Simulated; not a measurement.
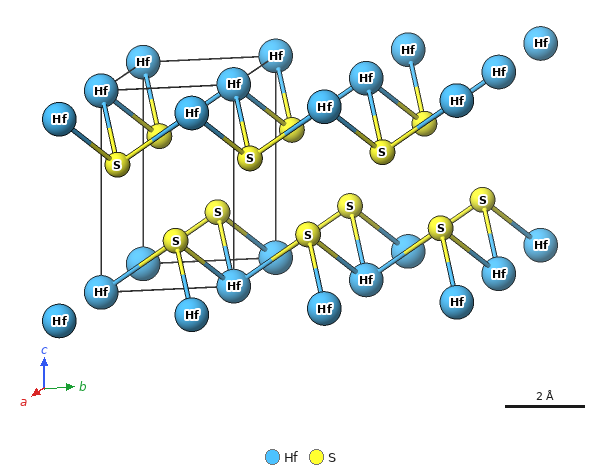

Fig. 1: The structure (ball-and-stick view of the cell of the calculation, repeated 2 × 3 × 1, seen slightly off an axis).

## Single-point calculation of HfS₂

HfS₂ (P-3m1, 3 atoms in the cell), computed with DFT, PBE, dispersion d3bj, plane waves, PAW, no spin polarisation.

The structure derives from a Materials Project entry. Some settings of this run were made unusual or wrong on purpose.

### Input file
```yaml
crystal:
  lattice:
    - [3.4439605021, 0.0, 0.0]
    - [-1.7219802511, 2.9825572845, 0.0]
    - [0.0, 0.0, 5.2595244377]
  atoms:
    - { symbol: Hf, position: [0.0, 0.0, 0.0] }
    - { symbol: S, position: [0.6666666667, 0.3333333333, 0.7173688038] }
    - { symbol: S, position: [0.3333333333, 0.6666666667, 0.2826311962] }
basis:
  ecutwfc: 420
kpoints:
  mp_grid: { grid: [12, 12, 8] }
hamiltonian:
  xc: pbe
  dispersion: d3bj
scf:
  occupations: { method: fermi_dirac, width: 0.15 }
  convergence: { dr2_threshold: 1.0e-14 }
  max_iter: 100
output:
  forces: true
  eigenvalues: true
  stress: true
```

Machine: 1 thread of Intel Xeon @ 2.50GHz (Skylake/Cascade Lake), 64 GiB of memory available, shared host.

Launch command:
```bash
dft run input.yaml --threads 1 --pin off --max-ram 3072MiB --backend cpu --events-out ev --progress --plain --runs-dir out
```

### Log
```
Engine: dft, x86_64-unknown-linux-gnu
Pseudopotentials: kind: paw
Pseudopotential: Hf, paw, valence charge 26, recommended cutoff 420 eV (normal), Hf.paw
Pseudopotential: S, paw, valence charge 6, recommended cutoff 420 eV (normal), S.paw
Functional definition: PBE
  parameter kappa = 0.804
  parameter beta = 0.06672455060314922
  exchange = pbe_x(kappa = kappa, mu = beta*pi^2/3)
  correlation = pbe_c(beta = beta)
Crystal: 3 atoms, lattice volume = 54.025 Å³
Basis set: ecut = 420 eV, 1085 PW (Γ), exchange–correlation on 48×48×72 points (8 copies of the dense FFT grid, shifted against one another)
Bands: 23, of which v1, the nominal top of the filled ones, is band 19 counted from 1 (18 counted from 0)
Symmetry: 12 space group operations
Space group: P-3m1 (ITA 164), of the structure as read, at distance tolerance 3.8e-5 Å
k-points: 131 of 1152
Non-local potential: Hf, projectors of the file, l = 0: 3, l = 1: 2, l = 2: 2, l = 3: 3
Non-local potential: S, projectors of the file, l = 0: 2, l = 1: 2, l = 2: 2
PAW form: soft (Blöchl's): semilocal exchange-correlation on the pseudo side does not see the compensation charge
PAW one-centre angular grid: Hf, 590 points (default); XC on 64 Gauss nodes
PAW one-centre angular grid: S, 110 points (default); XC on 64 Gauss nodes
Initial density: superposition of atomic densities (neutral atoms: chi_scale 0, normalization atom), corrected by the library's trained network
Initial wavefunctions: pseudopotential atomic-orbital guess
Functional: x = pbe(κ = 0.804, μ = 0.2195149727645171), c = pbe(β = 0.06672455060314922)
SCF iter   1: F=—  HF=-17530.843579 eV  |F-HF|=—  |Δ(HF+E_count)|=         —  Δρ=2.13e-3  dr2=3.68e-3  ethr=1.77e-3  ⟨swp⟩=5.0  Hψ=12664  notcnv=0
preconditioner: auto → Kerker (q_TF=auto, 2.573 Å⁻¹)  [metal: Δε(μ)=0.302 eV  Ē_g=11.942 eV  σ=0.150 eV  W_gap=0.46  n_scr=22 (ndim 8)  ℏωp=27.7 eV  f_vac=0.007  D(μ)=0.21/eV (n_scr^D=0)]
SCF iter   2: F=—  HF=-17530.841809 eV  |F-HF|=—  |Δ(HF+E_count)|=   1.77e-3  Δρ=1.16e-3  dr2=7.00e-4  ethr=9.67e-6  ⟨swp⟩=2.6  Hψ=6153  notcnv=0
SCF iter   3: F=—  HF=-17530.842023 eV  |F-HF|=—  |Δ(HF+E_count)|=   2.13e-4  Δρ=3.79e-4  dr2=1.36e-4  ethr=1.84e-6  ⟨swp⟩=2.1  Hψ=4767  notcnv=0
SCF iter   4: F=—  HF=-17530.842019 eV  |F-HF|=—  |Δ(HF+E_count)|=   3.81e-6  Δρ=2.10e-4  dr2=3.40e-5  ethr=3.59e-7  ⟨swp⟩=2.0  Hψ=5449  notcnv=0
SCF iter   5: F=—  HF=-17530.842016 eV  |F-HF|=—  |Δ(HF+E_count)|=   3.15e-6  Δρ=7.33e-5  dr2=8.28e-6  ethr=8.95e-8  ⟨swp⟩=2.4  Hψ=5026  notcnv=0
SCF iter   6: F=—  HF=-17530.842023 eV  |F-HF|=—  |Δ(HF+E_count)|=   6.67e-6  Δρ=2.84e-5  dr2=1.25e-6  ethr=2.18e-8  ⟨swp⟩=2.0  Hψ=4762  notcnv=0
SCF iter   7: F=—  HF=-17530.842021 eV  |F-HF|=—  |Δ(HF+E_count)|=   1.09e-6  Δρ=9.69e-6  dr2=1.52e-7  ethr=3.30e-9  ⟨swp⟩=2.2  Hψ=4337  notcnv=0
SCF iter   8: F=—  HF=-17530.842021 eV  |F-HF|=—  |Δ(HF+E_count)|=   3.50e-8  Δρ=2.60e-6  dr2=3.69e-9  ethr=4.01e-10  ⟨swp⟩=2.9  Hψ=5247  notcnv=0
SCF iter   9: F=—  HF=-17530.842022 eV  |F-HF|=—  |Δ(HF+E_count)|=   4.08e-9  Δρ=6.07e-7  dr2=3.69e-10  ethr=9.72e-12  ⟨swp⟩=2.0  Hψ=5525  notcnv=0
SCF iter  10: F=—  HF=-17530.842022 eV  |F-HF|=—  |Δ(HF+E_count)|=  2.15e-10  Δρ=1.41e-7  dr2=1.34e-11  ethr=9.70e-13 (applied; sched 1.00e-12)  ⟨swp⟩=2.0  Hψ=4540  notcnv=0
SCF iter  11: F=—  HF=-17530.842022 eV  |F-HF|=—  |Δ(HF+E_count)|=  2.18e-11  Δρ=3.41e-8  dr2=8.94e-13  ethr=3.53e-14 (applied; sched 1.00e-12)  ⟨swp⟩=2.1  Hψ=4972  notcnv=0
SCF iter  12: F=—  HF=-17530.842022 eV  |F-HF|=—  |Δ(HF+E_count)|=  7.28e-12  Δρ=8.80e-9  dr2=4.91e-14  ethr=2.35e-15 (applied; sched 1.00e-12)  ⟨swp⟩=2.0  Hψ=4829  notcnv=0
SCF iter  13: F=-17530.842022 eV  HF=-17530.842022 eV  |F-HF|=3.64e-12  |Δ(HF+E_count)|=  3.64e-12  Δρ=2.12e-9  dr2=2.00e-15  ethr=1.00e-12  ⟨swp⟩=3.9  Hψ=8877  notcnv=0
SCF 1 converged in 13 iterations: F = -17530.842022 eV  dr2 = 2.00e-15
  greatest PAW one-centre occupation: 0.998 electrons in one spin orbital (limit 2), on the Hf atom at site 0 (counted from 0), in its partial waves of l = 0
```

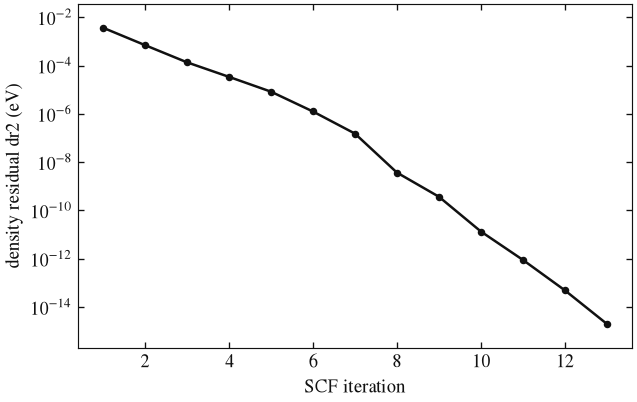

Fig. 2: Convergence of the self-consistent field: density residual dr2 against the SCF iteration. The residual falls at every step.

```
SCF converged after 13 iterations
Free energy (F): -17530.842022 eV
Harris-Foulkes:  -17530.842022 eV  (|F-HF|=3.64e-12)
Internal energy: -17530.822539 eV  (E = F + TS)
E sigma→0 (E₀):  -17530.832280 eV
Entropy (-TS):   -0.019483 eV (-6.494 meV/atom)
Fermi energy:    13.137628 eV
--- Per-component energies (eV) ---
  E_band       = -68.355924
  E_kinetic    = 643.504130
  E_local      = -7198.876531  (includes V_loc(G=0)·N_el)
  E_nonlocal   = -1185.850222
  E_hartree    = 3353.083486
  E_xc         = -497.447332
  E_vxc        = -445.364236  (∫ρ·V_xc dr)
  E_paw        = -8128.906651  (= ΣΔE_a)
  E_vpaw       = 1412.063963  (= ΣTr[D̂ρ^β])
  E_aug_tail   = 0.000002  (compensation charges beyond the density's cutoff)
  E_ewald      = -4515.079796
  E_disp       = -1.249624  (pairwise vdW)
  E_smearing   = -0.019483  (= −TS)
  E_closure    = -0.000000  (closes the sum)
  Σ components = -17530.842022   (vs F -17530.842022, Δ=0.00e0)
--- Forces (eV/Å), atoms counted from 1 ---
  atom   1  Hf     0.00000000     0.00000000     0.00000000
  atom   2  S      0.00000000     0.00000000     0.00072906
  atom   3  S     -0.00000000    -0.00000000    -0.00072906
  max |Σ_I F_I| component: 4.63e-18 eV/Å
--- Stress (GPa, compression-positive) ---
       11.992405       0.000000      -0.000000
        0.000000      11.992405       0.000000
        0.000000       0.000000      11.999660
  P = ⅓ Tr σ = 11.9948 GPa (119.948 kbar)
--- Band table (eV; the first three rows and the last of 131) ---
  k-point 0: bands = ["-48.9287", "-17.7102", "-17.5344", "-17.5344", "-1.4623", "0.7772", "1.1289", "1.1395", "1.1395", "1.1651", "1.1651", "1.1714", "1.6201", "6.6166", "9.8167", "9.8167", "12.8679", "12.8679", "13.4497", "14.8042", "14.8042", "14.9956", "17.5650"]
  k-point 1: bands = ["-48.9287", "-17.7105", "-17.5344", "-17.5344", "-1.3908", "0.7175", "1.1288", "1.1394", "1.1394", "1.1652", "1.1652", "1.1714", "1.5106", "6.8648", "9.8410", "9.8410", "12.7780", "12.7780", "12.9318", "14.7795", "14.7795", "15.2052", "17.7426"]
  k-point 2: bands = ["-48.9287", "-17.7114", "-17.5344", "-17.5344", "-1.1813", "0.4881", "1.1282", "1.1393", "1.1393", "1.1652", "1.1652", "1.1714", "1.3202", "7.5214", "9.9032", "9.9032", "11.9065", "12.5716", "12.5716", "14.7181", "14.7181", "15.4204", "18.2006"]
  k-point 130: bands = ["-48.9124", "-17.7730", "-17.7730", "-17.6282", "0.6242", "0.6242", "1.1283", "1.1495", "1.1528", "1.1528", "1.1650", "1.3135", "1.3135", "8.1350", "8.1350", "8.9436", "9.4296", "10.7926", "10.7926", "15.8277", "15.8277", "15.9763", "20.0318"]
```

### What the run reported

```csv
quantity,value
outcome,converged
space group (tolerance 0.01 Å),P-3m1 (164)
electrons treated,38
free energy,−17530.8420 eV
Fermi energy,13.138 eV
gap on the k-point mesh,none (metallic)
pressure,11.99 GPa
largest force (length of the vector),0.001 eV/Å
wall time,10 s
peak memory,0.48 GiB
```

### Notes

This input holds a deliberate fault: an extremely tight threshold (`scf.convergence.dr2_threshold`). The threshold was met all the same, at the cost of more iterations. Results are sensitive to the k-point mesh.
